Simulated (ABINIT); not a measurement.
# Phonon calculation, with input and output: BiTe (part 1 of 2)

The run: phonon calculation of BiTe (Fm-3m, 2 atoms in the cell). Method and program: Kohn-Sham DFT of a periodic cell, LDA, spin-orbit coupling, HGH LDA, no spin polarisation (ABINIT 10.8.3).

The structure derives from an entry of the Crystallography Open Database.

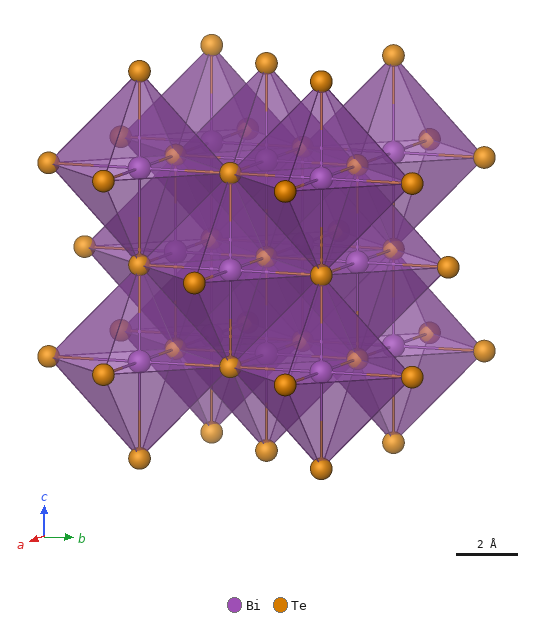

The input geometry (polyhedral view of the cell 4 times as large as that of the calculation, set on its symmetry axes, seen slightly off an axis; polyhedra are completed across the faces of the cell). An atom can appear more than once, as a periodic image.

Input file:
```
# Datasets
ndtset 2

# Pseudopotentials
pp_dirpath "./"
pseudos "Bi.hgh, Te.hgh"

# Structure
acell 3*1.0 Angstrom
rprim
     0.0000000000     3.2350000000     3.2350000000
     3.2350000000     0.0000000000     3.2350000000
     3.2350000000     3.2350000000     0.0000000000
ntypat 2
znucl 83 52
natom 2
typat 1 2
xred
            0.0            0.0            0.0
            1/2            1/2            1/2

# Plane-wave basis
ecut 18.0

# k points
ngkpt 4 4 4
nshiftk 4
shiftk
     0.5000000000     0.5000000000     0.5000000000
     0.5000000000     0.0000000000     0.0000000000
     0.0000000000     0.5000000000     0.0000000000
     0.0000000000     0.0000000000     0.5000000000

# Exchange and correlation
ixc 7

# Bands and occupations
nband 24
occopt 3
tsmear 0.00183747

# Spin
nspinor 2
nspden 1
so_psp 2*1

# SCF cycle
nstep 80

# Output
prteig 0
prtebands 0
prtwf 0
prtden 0
prtpot 0

# Dataset 1: ground state
kptopt1 1
tolvrs1 1.0e-15
prtwf1 1
tolwfr1 1.0e-14
nbdbuf1 4
nline1 6

# Dataset 2: response at q = 0 to atomic displacements
rfphon2 1
rfatpol2 1 2
rfdir2 1 1 1
getwfk2 1
kptopt2 2
nqpt2 1
qpt2 0.0 0.0 0.0
tolvrs2 1.0e-9
```

File mrgddb.in:
```
merged_DDB
BiTe
2
runo_DS1_DDB
runo_DS2_DDB
```

File anaddb.abi:
```
ddb_filepath "merged_DDB"
output_file "anaddb.abo"
outdata_prefix "ana"
asr 1
chneut 0
dipdip 0
dieflag 0
enunit 0
eivec 1
nph1l 1
qph1l 0.0 0.0 0.0 1.0
```

Machine: 1 thread of Arm Neoverse V1, 112 GiB of memory available, shared host.

Launch command:
```bash
abinit run.abi > log 2>&1
mrgddb < mrgddb.in > mrgddb.log 2>&1
anaddb anaddb.abi > anaddb.log 2>&1
```

Log:
```
.Version 10.8.3 of ABINIT
 DATASET    1 : space group Fm -3 m (#225); Bravais cF (face-center cubic)
================================================================================
 Values of the parameters that define the memory need for DATASET  1.
     intxc =       0    ionmov =       0      iscf =       7    lmnmax =       9
     lnmax =       9     mgfft =      36  mpssoang =       5    mqgrid =    3001
     natom =       2  nloc_mem =       1    nspden =       1   nspinor =       2
    nsppol =       1      nsym =      48    n1xccc =       0    ntypat =       2
    occopt =       3   xclevel =       1
       mpw =        1684          nfft =       46656          nkpt =          10
================================================================================
================================================================================

 DATASET    2 : space group Fm -3 m (#225); Bravais cF (face-center cubic)
================================================================================
 Values of the parameters that define the memory need for DATASET  2 (RF).
     intxc =       0      iscf =       7    lmnmax =       9     lnmax =       9
     mgfft =      36  mpssoang =       5    mqgrid =    3001     natom =       2
  nloc_mem =       1    nspden =       1   nspinor =       2    nsppol =       1
      nsym =      48    n1xccc =       0    ntypat =       2    occopt =       3
   xclevel =       1
      nfft =       46656          nkpt =         128
================================================================================
================================================================================

--------------------------------------------------------------------------------
------------- Echo of variables that govern the present computation ------------
--------------------------------------------------------------------------------
 -outvars: echo values of preprocessed input variables --------
            acell      1.8897261259E+00  1.8897261259E+00  1.8897261259E+00 Bohr
              amu      2.08980370E+02  1.27600000E+02
             ecut      1.80000000E+01 Hartree
           getwfk1          0
           getwfk2          1
              ixc           7
           jdtset        1    2
                       outvar_i_n : Printing only first  50 k-points.
           kptopt1          1
           kptopt2          2
         kptrlatt        4   -4    4     -4    4    4     -4   -4    4
          kptrlen      4.89061121E+01
            natom           2
            nband1         24
            nband2         24
           nbdbuf           4
           ndtset           2
            ngfft          36      36      36
             nkpt1         10
             nkpt2        128
            nline1          6
            nline2          4
             nqpt1          0
             nqpt2          1
          nspinor           2
            nstep          80
             nsym          48
           ntypat           2
                       prtocc : prtvol=0, do not print more k-points.
           occopt           3
        optdriver1          0
        optdriver2          1
           prtden           0
        prtebands           0
           prteig           0
            prtwf1          1
            prtwf2          0
           rfphon1          0
           rfphon2          1
            rprim      0.0000000000E+00  3.2350000000E+00  3.2350000000E+00
                       3.2350000000E+00  0.0000000000E+00  3.2350000000E+00
                       3.2350000000E+00  3.2350000000E+00  0.0000000000E+00
           shiftk      5.00000000E-01  5.00000000E-01  5.00000000E-01
          spgroup         225
           tolvrs1     1.00000000E-15
           tolvrs2     1.00000000E-09
           tolwfr1     1.00000000E-14
           tolwfr2     0.00000000E+00
           tsmear      1.83747000E-03 Hartree
            typat      1  2
                       outvars : Printing only first  50 k-points.
           xangst      0.0000000000E+00  0.0000000000E+00  0.0000000000E+00
                       3.2350000000E+00  3.2350000000E+00  3.2350000000E+00
            xcart      0.0000000000E+00  0.0000000000E+00  0.0000000000E+00
                       6.1132640173E+00  6.1132640173E+00  6.1132640173E+00
             xred      0.0000000000E+00  0.0000000000E+00  0.0000000000E+00
                       5.0000000000E-01  5.0000000000E-01  5.0000000000E-01
            znucl       83.00000   52.00000

================================================================================

 chkinp: Checking input parameters for consistency, jdtset=   1.

 chkinp: Checking input parameters for consistency, jdtset=   2.

================================================================================
== DATASET  1 ==================================================================

--- !DatasetInfo
iteration_state: {dtset: 1, }
dimensions: {natom: 2, nkpt: 10, mband: 24, nsppol: 1, nspinor: 2, nspden: 1, mpw: 1684, }
cutoff_energies: {ecut:  18.0, pawecutdg:  -1.0, }
electrons: {nelect:   1.10000000E+01, charge:   0.00000000E+00, occopt:   3.00000000E+00, tsmear:   1.83747000E-03, }
meta: {optdriver: 0, ionmov: 0, optcell: 0, iscf: 7, paral_kgb: 0, }
...

 Exchange-correlation functional for the present dataset will be:
  LDA: Perdew-Wang 92 LSD fit to Ceperley-Alder data - ixc=7
  J.P.Perdew and Y.Wang, PRB 45, 13244 (1992)

 Real(R)+Recip(G) space primitive vectors, cartesian coordinates (Bohr,Bohr^-1):
 R(1)=  0.0000000  6.1132640  6.1132640  G(1)= -0.0817894  0.0817894  0.0817894
 R(2)=  6.1132640  0.0000000  6.1132640  G(2)=  0.0817894 -0.0817894  0.0817894
 R(3)=  6.1132640  6.1132640  0.0000000  G(3)=  0.0817894  0.0817894 -0.0817894
 Unit cell volume ucvol=  4.5692977E+02 bohr^3
 Angles (23,13,12)=  6.00000000E+01  6.00000000E+01  6.00000000E+01 degrees

 getcut: wavevector=  0.0000  0.0000  0.0000  ngfft=  36  36  36
         ecut(hartree)=     18.000   => boxcut(ratio)=   2.18028

--- Pseudopotential description ------------------------------------------------
- pspini: atom type   1  psp file is ./Bi.hgh
  83.00000   5.00000     10605                znucl, zion, pspdat
    3    1    2    0      2001   0.00000      pspcod,pspxc,lmax,lloc,mmax,r2well

 pspatm : COMMENT -
  the projectors are not normalized,
  so that the KB energies are not consistent with
  definition in PRB44, 8503 (1991).
  However, this does not influence the results obtained hereafter.

- pspini: atom type   2  psp file is ./Te.hgh
  52.00000   6.00000     10605                znucl, zion, pspdat
    3    1    2    0      2001   0.00000      pspcod,pspxc,lmax,lloc,mmax,r2well

 pspatm : COMMENT -
  the projectors are not normalized,
  so that the KB energies are not consistent with
  definition in PRB44, 8503 (1991).
  However, this does not influence the results obtained hereafter.

   8.29018420E+02                                ecore*ucvol(ha*bohr**3)
--------------------------------------------------------------------------------

================================================================================

--- !BeginCycle
iteration_state: {dtset: 1, }
solver: {iscf: 7, nstep: 80, nline: 6, wfoptalg: 0, }
tolerances: {tolwfr: 1.00E-14, tolvrs: 1.00E-15, }
...

     iter   Etot(hartree)      deltaE(h)  residm     vres2
 ETOT  1  -13.882415922557    -1.388E+01 5.525E-03 5.937E+01
 ETOT  2  -13.901817274132    -1.940E-02 2.819E-05 8.265E-01
 ETOT  3  -13.902021172368    -2.039E-04 8.288E-06 9.633E-02
 ETOT  4  -13.902041741896    -2.057E-05 8.028E-07 5.254E-04
 ETOT  5  -13.902041789079    -4.718E-08 2.458E-08 2.199E-05
 ETOT  6  -13.902041792123    -3.044E-09 3.102E-10 6.111E-07
 ETOT  7  -13.902041792251    -1.281E-10 2.569E-11 1.314E-08
 ETOT  8  -13.902041792254    -3.238E-12 3.454E-13 6.900E-12
 ETOT  9  -13.902041792254     1.670E-13 4.808E-14 5.505E-13
 ETOT 10  -13.902041792254    -3.553E-14 7.958E-15 9.440E-15
 ETOT 11  -13.902041792254    -1.528E-13 7.720E-15 1.600E-16

 At SCF step   11  max residual=  7.72E-15 < tolwfr=  1.00E-14 AND vres2   =  1.60E-16 < tolvrs=  1.00E-15 =>converged.

 Cartesian components of stress tensor (hartree/bohr^3)
  sigma(1 1)=  4.91963573E-05  sigma(3 2)=  0.00000000E+00
  sigma(2 2)=  4.91963573E-05  sigma(3 1)=  0.00000000E+00
  sigma(3 3)=  4.91963573E-05  sigma(2 1)=  0.00000000E+00

--- !ResultsGS
iteration_state: {dtset: 1, }
comment   : Summary of ground state results
lattice_vectors:
- [  0.0000000,   6.1132640,   6.1132640, ]
- [  6.1132640,   0.0000000,   6.1132640, ]
- [  6.1132640,   6.1132640,   0.0000000, ]
lattice_lengths: [   8.64546,    8.64546,    8.64546, ]
lattice_angles: [ 60.000,  60.000,  60.000, ] # degrees, (23, 13, 12)
lattice_volume:   4.5692977E+02
convergence: {deltae: -1.528E-13, res2:  1.600E-16, residm:  7.720E-15, diffor: null, }
etotal    :  -1.39020418E+01
entropy   :   0.00000000E+00
fermie    :   5.03688609E-02
cartesian_stress_tensor: # hartree/bohr^3
- [  4.91963573E-05,   0.00000000E+00,   0.00000000E+00, ]
- [  0.00000000E+00,   4.91963573E-05,   0.00000000E+00, ]
- [  0.00000000E+00,   0.00000000E+00,   4.91963573E-05, ]
pressure_GPa:  -1.4474E+00
xred      :
- [  0.0000E+00,   0.0000E+00,   0.0000E+00, Bi]
- [  5.0000E-01,   5.0000E-01,   5.0000E-01, Te]
cartesian_forces: # hartree/bohr
- [ -0.00000000E+00,  -0.00000000E+00,  -0.00000000E+00, ]
- [ -0.00000000E+00,  -0.00000000E+00,  -0.00000000E+00, ]
force_length_stats: {min:   0.00000000E+00, max:   0.00000000E+00, mean:   0.00000000E+00, }
...

 Integrated electronic density in atomic spheres:
```

Run time: the LDA phonon run with spin-orbit coupling behind this needed 4.3 min on one thread of Arm Neoverse V1. The machine was shared, so the time is rough.
